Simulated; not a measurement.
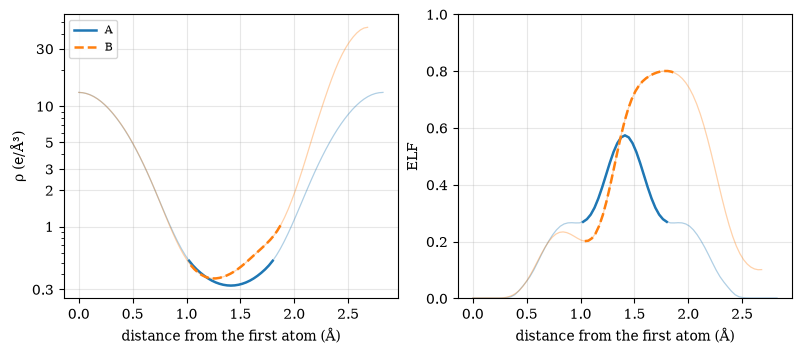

The picture shows: InSe. Valence charge density (pseudo) and ELF along straight lines between neighbouring atoms. Thin, pale parts lie inside the atomic spheres.

Space group P6₃/mmc; a structure taken from a database or generated by program, which may or may not match a known phase.

Computed with DFT PBE, scalar-relativistic, plane waves, PAW.

In a PAW calculation such maps are meaningful between the atoms, not at the nuclei.

> Which curve belongs to which contact (In–In and In–Se)? The first atom named is at distance zero.

Curve A: In–In (2.82 Å): ρ is about 0.32 e/Å³ halfway; the ELF reaches about 0.55 near the midpoint. Curve B: In–Se (2.68 Å): the density is about 0.38 e/Å³ at the midpoint; the ELF is about 0.50 at the midpoint.

A run of the PBE cell relaxation behind this (8 atoms in its input) took 69 s on one thread of Intel Xeon Platinum 8375C (Ice Lake), with a peak memory of 0.89 GiB. The host was shared, so the time is rough. The program was a development build.
